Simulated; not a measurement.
# InSe (P-6m2): a series of runs

The runs below take InSe through band structure, with LDA, PBE, PBEsol.

Program: an electronic-structure code. These are calculated values, not measurements. Logs are shortened: lines on timing, memory, paths and dates and some standing lists are left out, and cuts for length are marked.

## Step 1: Starting point

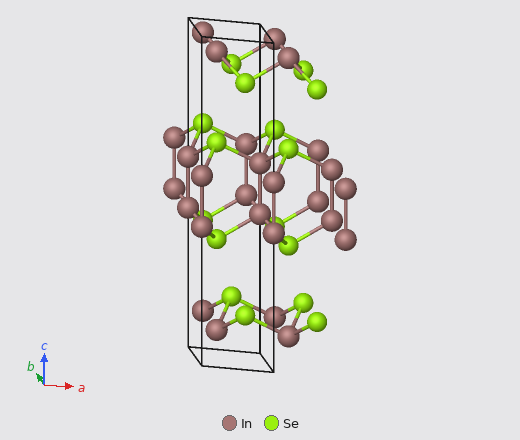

The structure, seen slightly off an axis (indium brown, selenium green).

Measurements of this composition are mostly on another form, of space group No. 160.

## Step 2: Band structure, LDA

The input, input.yaml:

```yaml
crystal:
  lattice:
    - [4.0473293151, 0.0, 0.0]
    - [-2.0236646576, 3.5050900044, 0.0]
    - [0.0, 0.0, 18.05206491]
  atoms:
    - { symbol: In, position: [0.3333333333, 0.6666666667, 0.07739049] }
    - { symbol: In, position: [0.3333333333, 0.6666666667, 0.92260951] }
    - { symbol: In, position: [0.0, 0.0, 0.42260632] }
    - { symbol: In, position: [0.0, 0.0, 0.57739368] }
    - { symbol: Se, position: [0.3333333333, 0.6666666667, 0.35298428] }
    - { symbol: Se, position: [0.3333333333, 0.6666666667, 0.64701572] }
    - { symbol: Se, position: [0.6666666667, 0.3333333333, 0.14699993] }
    - { symbol: Se, position: [0.6666666667, 0.3333333333, 0.85300007] }
hamiltonian:
  xc: lda
  pseudopotentials: { kind: paw }
kpoints:
  mp_grid: { grid: [6, 6, 2] }
  band_path:
    path:
      - [[0.0, 0.0, 0.0], [0.5, 0.0, 0.0], [0.3333333333, 0.3333333333, 0.0], [0.0, 0.0, 0.0], [0.0, 0.0, 0.5], [0.5, 0.0, 0.5], [0.3333333333, 0.3333333333, 0.5], [0.0, 0.0, 0.5]]
      - [[0.5, 0.0, 0.5], [0.5, 0.0, 0.0]]
      - [[0.3333333333, 0.3333333333, 0.0], [0.3333333333, 0.3333333333, 0.5]]
    npoints: 10
scf:
  occupations: { method: fermi_dirac, width: 0.05 }
  n_extra_bands: 20
output:
  forces: true
  stress: true
  eigenvalues: true
  fatbands: true
```

Potentials or basis: built-in PAW.

Run with:

```
> dft run input.yaml --threads 4 --pin off --max-ram 11264MiB --backend cpu --events-out ev --progress --plain --runs-dir out
```

The program printed:

```text
Warning: RAYON_NUM_THREADS=4 ignored (pool sized by the plan → 4); use --threads N
scf.n_extra_bands = 20 over 58 filled bands (N_el = 116.0): the run solves 78 bands
Engine: dft, aarch64-unknown-linux-gnu
Pseudopotentials: kind: paw
Pseudopotential: In, paw, valence charge 13, recommended cutoff 420 eV (normal), In.paw
Pseudopotential: Se, paw, valence charge 16, recommended cutoff 420 eV (normal), Se.paw
Functional definition: SPW92
  exchange = slater_x
  correlation = pw_c
Crystal: 8 atoms, lattice volume = 256.091 Å³
Basis set: ecut = 420 eV, 4981 PW (Γ)
Bands: 78, of which v1, the nominal top of the filled ones, is band 58 counted from 1 (57 counted from 0)
Symmetry: 12 space group operations
Space group: P-6m2 (ITA 187), of the structure as read, at distance tolerance 6.4e-5 Å
k-points: 14 of 72 (time reversal used)
Non-local potential: In, projectors of the file, l = 0: 2, l = 1: 2, l = 2: 2, l = 3: 2
Non-local potential: Se, projectors of the file, l = 0: 2, l = 1: 2, l = 2: 3, l = 3: 1
PAW form: soft (Blöchl's): semilocal exchange-correlation on the pseudo side does not see the compensation charge
PAW frozen core: In, regenerated for the run's functional, and the local potential with it (the file was generated under x = pbe(κ = 0.804, μ = 0.2195149727645171), c = pbe(β = 0.06672455060314922))
PAW frozen core: Se, regenerated for the run's functional, and the local potential with it (the file was generated under x = pbe(κ = 0.804, μ = 0.2195149727645171), c = pbe(β = 0.06672455060314922))
PAW one-centre angular grid: In, 590 points (default); XC on 64 Gauss nodes
PAW one-centre angular grid: Se, 590 points (default); XC on 64 Gauss nodes
Initial density: superposition of atomic densities (neutral atoms: chi_scale 0, normalization atom), corrected by the library's trained network
Initial wavefunctions: pseudopotential atomic-orbital guess
Functional: x = slater, c = lda
SCF iter   1: F=—  HF=-43365.296031 eV  |F-HF|=—  |Δ(HF+E_count)|=         —  Δρ=6.58e-3  dr2=1.09e-1  ethr=1.77e-3  ⟨swp⟩=5.9  Hψ=4480  notcnv=0  defer=70
preconditioner: auto → Resta (q_TF=auto, 2.391 Å⁻¹)  ε∞=2.8  [insulator: Δε(μ)=0.483 eV  Ē_g=15.199 eV  σ=0.050 eV  W_gap=0.98  n_scr=66 (ndim 8)  ℏωp=20.2 eV  f_vac=0.164  D(μ)=0.01/eV (n_scr^D=0)  ε∞_Penn≈2.8]
SCF iter   2: F=—  HF=-43365.268378 eV  |F-HF|=—  |Δ(HF+E_count)|=   2.77e-2  Δρ=2.68e-3  dr2=1.15e-2  ethr=9.39e-5  ⟨swp⟩=3.1  Hψ=1886  notcnv=0  defer=190
SCF iter   3: F=—  HF=-43365.266240 eV  |F-HF|=—  |Δ(HF+E_count)|=   2.14e-3  Δρ=9.99e-4  dr2=2.37e-3  ethr=9.89e-6  ⟨swp⟩=2.1  Hψ=1422  notcnv=0  defer=190
SCF iter   4: F=—  HF=-43365.265937 eV  |F-HF|=—  |Δ(HF+E_count)|=   3.02e-4  Δρ=2.84e-4  dr2=2.06e-4  ethr=2.04e-6  ⟨swp⟩=2.0  Hψ=1060  notcnv=0  defer=190
SCF iter   5: F=—  HF=-43365.265953 eV  |F-HF|=—  |Δ(HF+E_count)|=   1.52e-5  Δρ=5.17e-5  dr2=8.00e-6  ethr=1.78e-7  ⟨swp⟩=2.0  Hψ=1031  notcnv=0  defer=190
SCF iter   6: F=—  HF=-43365.265929 eV  |F-HF|=—  |Δ(HF+E_count)|=   2.34e-5  Δρ=1.08e-5  dr2=4.93e-7  ethr=6.90e-9  ⟨swp⟩=3.0  Hψ=1733  notcnv=0  defer=190
SCF iter   7: F=-43365.265929 eV  HF=-43365.265929 eV  |F-HF|=1.69e-8  |Δ(HF+E_count)|=   1.36e-7  Δρ=3.41e-6  dr2=4.03e-8  ethr=8.62e-11  ⟨swp⟩=11.9  Hψ=5884  notcnv=0
SCF 1 converged in 7 iterations: F = -43365.265929 eV  dr2 = 4.03e-8
NSCF: frozen V_eff on 93 k-points
SCF converged after 7 iterations
Free energy (F): -43365.265929 eV
Harris-Foulkes:  -43365.265929 eV  (|F-HF|=1.69e-8)
Internal energy: -43365.265783 eV  (E = F + TS)
E sigma→0 (E₀):  -43365.265856 eV
Entropy (-TS):   -0.000146 eV (-0.018 meV/atom)
Fermi energy:    5.878865 eV
--- Per-component energies (eV) ---
  E_band       = -1990.713228
  E_kinetic    = 1447.979632
  E_local      = -17012.494903  (includes V_loc(G=0)·N_el)
  E_nonlocal   = -875.580461
  E_hartree    = 7802.408241
  E_xc         = -1265.388354
  E_vxc        = -794.391779  (∫ρ·V_xc dr)
  E_paw        = -23370.517892  (= ΣΔE_a)
  E_vpaw       = -361.047298  (= ΣTr[D̂ρ^β])
  E_aug_tail   = -0.002354  (compensation charges beyond the density's cutoff)
  E_ewald      = -10101.677288
  E_core_change = 10.007595  (= ΣΔE_core)
  E_smearing   = -0.000146  (= −TS)
  E_closure    = -0.000000  (closes the sum)
  Σ components = -43365.265929   (vs F -43365.265929, Δ=0.00e0)
--- Forces (eV/Å), atoms counted from 1 ---
  atom   1  In    -0.00000000     0.00000000    -0.01336573
  atom   2  In    -0.00000000     0.00000000     0.01336573
  atom   3  In    -0.00000000    -0.00000000     0.01348246
  atom   4  In    -0.00000000     0.00000000    -0.01348246
  atom   5  Se     0.00000000     0.00000000     0.15375881
  atom   6  Se     0.00000000     0.00000000    -0.15375881
  atom   7  Se     0.00000000    -0.00000000    -0.15425015
  atom   8  Se     0.00000000    -0.00000000     0.15425015
  max |Σ_I F_I| component: 4.16e-17 eV/Å
--- Stress (GPa, compression-positive) ---
       -2.312625       0.000000       0.000000
        0.000000      -2.312625       0.000000
        0.000000       0.000000      -2.137660
  P = ⅓ Tr σ = -2.2543 GPa (-22.543 kbar)
--- Band table (eV; the first three rows and the last of 14) ---
  k-point 0: bands = ["-41.7607", "-41.7607", "-41.7607", "-41.7607", "-41.7578", "-41.7578", "-41.7578", "-41.7578", "-41.7272", "-41.7272", "-41.7272", "-41.7272", "-41.7243", "-41.7243", "-41.7243", "-41.7243", "-41.7150", "-41.7150", "-41.7121", "-41.7121", "-8.8503", "-8.8478", "-8.6566", "-8.6566", "-8.6543", "-8.6543", "-8.5708", "-8.5708", "-8.5684", "-8.5684", "-8.5604", "-8.5604", "-8.5580", "-8.5580", "-8.3850", "-8.3850", "-8.3829", "-8.3826", "-8.3826", "-8.3791", "-7.5191", "-7.4436", "-7.3661", "-7.2881", "-0.3177", "-0.1731", "1.8499", "2.2953", "4.5551", "4.5551", "4.6026", "4.6026", "4.6085", "4.6336", "4.6336", "4.6835", "4.6835", "5.6190", "6.1187", "6.9735", "7.6753", "7.7230", "10.0075", "10.0075", "10.0386", "10.0386", "11.2481", "11.2481", "11.2976", "11.2976", "11.3191", "11.4217", "12.2980", "12.8835", "13.5449", "13.8820", "14.6643", "14.6643"]
  k-point 1: bands = ["-41.7607", "-41.7607", "-41.7607", "-41.7607", "-41.7578", "-41.7578", "-41.7578", "-41.7578", "-41.7272", "-41.7272", "-41.7272", "-41.7272", "-41.7243", "-41.7243", "-41.7243", "-41.7243", "-41.7150", "-41.7150", "-41.7121", "-41.7121", "-8.8503", "-8.8478", "-8.6566", "-8.6566", "-8.6543", "-8.6543", "-8.5708", "-8.5708", "-8.5684", "-8.5684", "-8.5604", "-8.5604", "-8.5580", "-8.5580", "-8.3850", "-8.3850", "-8.3826", "-8.3826", "-8.3822", "-8.3798", "-7.4914", "-7.4893", "-7.3193", "-7.3170", "-0.2511", "-0.2477", "2.0585", "2.0639", "4.5714", "4.5714", "4.5727", "4.5727", "4.6647", "4.6647", "4.6660", "4.6660", "5.0063", "5.0181", "6.6475", "6.6630", "7.7030", "7.7094", "10.0216", "10.0216", "10.0240", "10.0240", "11.2719", "11.2719", "11.2740", "11.2740", "11.3577", "11.3673", "12.5474", "12.5604", "13.7393", "13.7778", "14.7449", "14.7449"]
  k-point 2: bands = ["-41.7607", "-41.7607", "-41.7607", "-41.7607", "-41.7578", "-41.7578", "-41.7578", "-41.7578", "-41.7272", "-41.7272", "-41.7272", "-41.7272", "-41.7244", "-41.7244", "-41.7243", "-41.7243", "-41.7150", "-41.7150", "-41.7121", "-41.7121", "-8.8559", "-8.8534", "-8.7377", "-8.7343", "-8.6800", "-8.6758", "-8.6535", "-8.6512", "-8.5676", "-8.5652", "-8.5529", "-8.5506", "-8.5468", "-8.5444", "-8.4257", "-8.4231", "-8.3871", "-8.3846", "-8.3023", "-8.2998", "-7.2477", "-7.1797", "-7.1155", "-7.0443", "-0.1899", "-0.0942", "1.7927", "1.9440", "3.2639", "3.4135", "3.4686", "3.9066", "4.2348", "4.3022", "4.3478", "4.4197", "4.9075", "5.4927", "7.3081", "7.6964", "8.3614", "8.4923", "9.3377", "9.4272", "10.2448", "10.2828", "10.2861", "10.4337", "11.6948", "11.7791", "11.8450", "11.9044", "12.0329", "12.6708", "12.9618", "13.7645", "14.1358", "14.5081"]
  k-point 13: bands = ["-41.7606", "-41.7606", "-41.7606", "-41.7606", "-41.7577", "-41.7577", "-41.7577", "-41.7577", "-41.7273", "-41.7273", "-41.7272", "-41.7272", "-41.7244", "-41.7244", "-41.7244", "-41.7244", "-41.7149", "-41.7149", "-41.7120", "-41.7120", "-8.9763", "-8.9740", "-8.8850", "-8.8827", "-8.7846", "-8.7821", "-8.6755", "-8.6731", "-8.5612", "-8.5588", "-8.5223", "-8.5199", "-8.5126", "-8.5102", "-8.4196", "-8.4172", "-8.4157", "-8.4132", "-8.2210", "-8.2183", "-6.1984", "-6.1957", "-6.1318", "-6.1291", "-0.4038", "-0.4026", "0.3947", "0.3950", "1.9699", "1.9804", "2.2849", "2.3002", "3.3760", "3.3962", "3.7507", "3.8556", "4.0413", "4.1433", "7.6440", "7.7149", "8.1243", "8.2082", "9.0879", "9.2085", "10.0956", "10.2954", "11.3796", "11.3885", "12.1971", "12.2386", "12.3142", "12.6068", "12.7052", "13.5056", "13.6544", "13.6586", "13.8245", "14.5638"]
```

Run time: 64 s. Hardware: 4 threads of Arm Neoverse V2, shared host; peak memory 1.3 GiB.

Results:

```
Free energy             : -43365.2659 eV
Pressure                : -2.3 GPa
Largest force           : 0.154 eV/Å
Band gap on the k mesh  : 0.50 eV, direct
Band gap along the path : 0.50 eV, direct
```

Forces on the atoms (eV/Å):
```
In   0.000  0.000 -0.013
In   0.000  0.000  0.013
In   0.000  0.000  0.013
In   0.000  0.000 -0.013
Se   0.000  0.000  0.154
Se   0.000  0.000 -0.154
Se   0.000  0.000 -0.154
Se   0.000  0.000  0.154
```

Levels at the corners of the path, in eV from the valence-band top:
| point | band 55 | band 56 | band 57 | band 58 | band 59 | band 60 | band 61 | band 62 |
| --- | --- | --- | --- | --- | --- | --- | --- | --- |
| Γ | -0.99 | -0.94 | -0.94 | 0.00 | 0.50 | 1.35 | 2.06 | 2.10 |
| M | -1.94 | -1.86 | -1.48 | -1.35 | 1.56 | 1.62 | 1.79 | 1.86 |
| K | -1.78 | -1.76 | -1.58 | -1.54 | 2.07 | 2.08 | 2.50 | 2.55 |
| Γ | -0.99 | -0.94 | -0.94 | 0.00 | 0.50 | 1.35 | 2.06 | 2.10 |
| A | -0.95 | -0.95 | -0.61 | -0.60 | 1.03 | 1.04 | 2.08 | 2.09 |
| L | -1.90 | -1.89 | -1.41 | -1.37 | 1.48 | 1.57 | 1.82 | 1.97 |
| H | -1.87 | -1.76 | -1.58 | -1.48 | 2.03 | 2.10 | 2.51 | 2.59 |
| A | -0.95 | -0.95 | -0.61 | -0.60 | 1.03 | 1.04 | 2.08 | 2.09 |
| L | -1.90 | -1.89 | -1.41 | -1.37 | 1.48 | 1.57 | 1.82 | 1.97 |
| M | -1.94 | -1.86 | -1.48 | -1.35 | 1.56 | 1.62 | 1.79 | 1.86 |
| K | -1.78 | -1.76 | -1.58 | -1.54 | 2.07 | 2.08 | 2.50 | 2.55 |
| H | -1.87 | -1.76 | -1.58 | -1.48 | 2.03 | 2.10 | 2.51 | 2.59 |

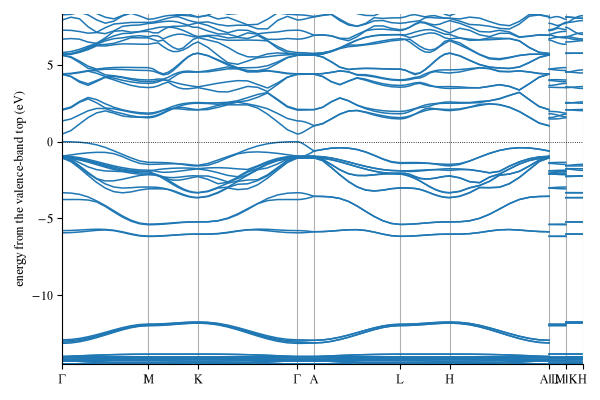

Bands along the path. Deeper bands lie below the picture.

Caveat: spin-orbit coupling is left out, which moves the levels of the heavy elements; the PAW data sets come from PBE, with cores solved anew for the run's functional, which leaves a small shift of forces and pressure. As with any semilocal functional, this LDA gap is likely too small.

(Continued in part 2 of 2.)
